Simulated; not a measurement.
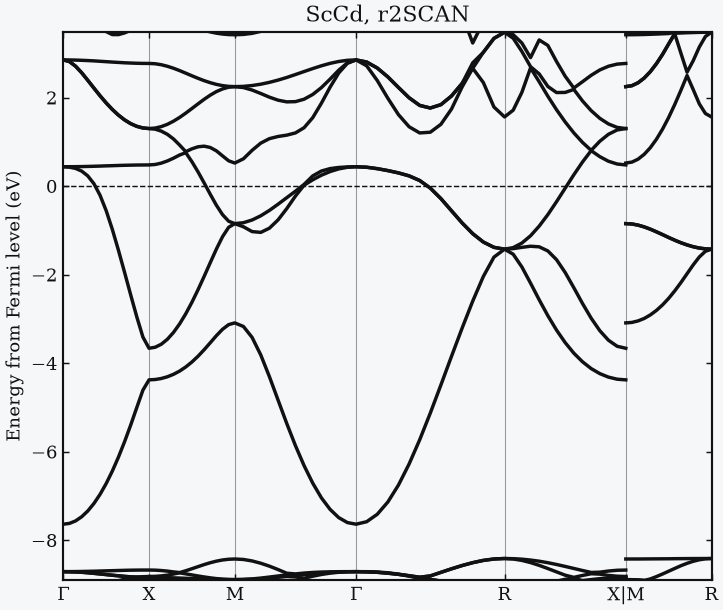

Band structure. Energies are counted from the Fermi level.

What lattice type does the k path imply?

Answer. A simple cubic lattice: the path Γ–X–M–Γ–R–X|M–R runs through the special points of its Brillouin zone.

System: CsCl-type ScCd, space group Pm-3m, 2 atoms in the cell.

Space group Pm-3m (No. 221). a = 3.526 Å, b = 3.526 Å, c = 3.526 Å, α = 90.00°, β = 90.00°, γ = 90.00°
```json
{"atom": "Cd", "site": "1a", "symmetry": "m-3m", "x": "0.0000", "y": "0.0000", "z": "0.0000"}
{"atom": "Sc", "site": "1b", "symmetry": "m-3m", "x": "0.5000", "y": "0.5000", "z": "0.5000"}
```

Computed with an electronic-structure code: r2SCAN, built-in PAW, no spin polarisation, no spin-orbit coupling, 4×4×4 k mesh, 500 eV cutoff, Fermi-Dirac smearing of 0.05 eV.

Is there a gap at the Fermi level?

Answer. A metal: 2 bands cross the Fermi level along this path.

On which lines of the path do bands cross the Fermi level?

Answer. Bands cross the Fermi level on Γ–X, X–M, M–Γ, Γ–R and R–X, and not on M–R.

Which levels at R lie nearest to the Fermi level?

Answer. At R the nearest levels lie 1.43 eV below and 1.56 eV above the Fermi level.

The k mesh is coarse (spacing up to 0.45 Å⁻¹), so the values aren't converged. The PAW data sets were made with another functional. The cell comes from a database of computed structures, and whether it is the stable form of this composition wasn't checked.

The r2SCAN band structure behind this (2 atoms in its input) took 2.8 s on 2 threads of Arm Neoverse V1, with a peak memory of 0.38 GiB. The command was `dft run input.yaml --threads 2 --pin off --max-ram 5632MiB --backend cpu --events-out ev --progress --plain --runs-dir out`. The host was shared with other jobs. The program was a development build.
